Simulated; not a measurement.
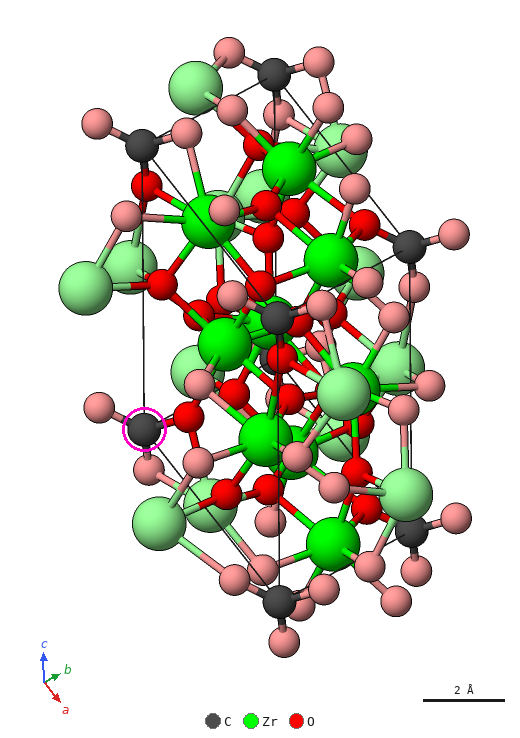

Shown here is a ball-and-stick view of the crystal, taken slightly off an axis. The edges of the simulation cell are marked. Atoms just outside the outline that bond to atoms inside are added, in fainter colours.

Lattice: a = 6.73 Å, b = 7.31 Å, c = 7.31 Å, α = 90.92°, β = 116.26°, γ = 116.26°.

The composition is Zr$_{7}$CO$_{16}$.

What is the coordination of Zr?

Answer. Each Zr has seven O at about 2.0 to 2.5 Å. Some metal-metal contacts may not be counted.

Which atom does the ring mark, and what are its neighbours?

Answer. It is the only carbon atom in the cell, bonded to three O in a distorted trigonal planar arrangement at about 1.3 Å.

Describe the bonded network.

Answer. The bonds build a three-dimensional framework.

The model was built from a structure listed in the Materials Project, repeated into a supercell with a point defect put in. The atoms were relaxed in a fixed cell with DFT PBEsol, scalar-relativistic, plane waves, PAW.

The PBEsol relaxation behind this (24 atoms in its input) took 66 s of wall time on 8 threads of Arm Neoverse V1, with a peak memory of 0.94 GiB. The command was `dft run input.yaml --threads 8 --pin off --max-ram 16384MiB --backend cpu --events-out ev --progress --plain --runs-dir out`. The host was shared, and the program was a development build.
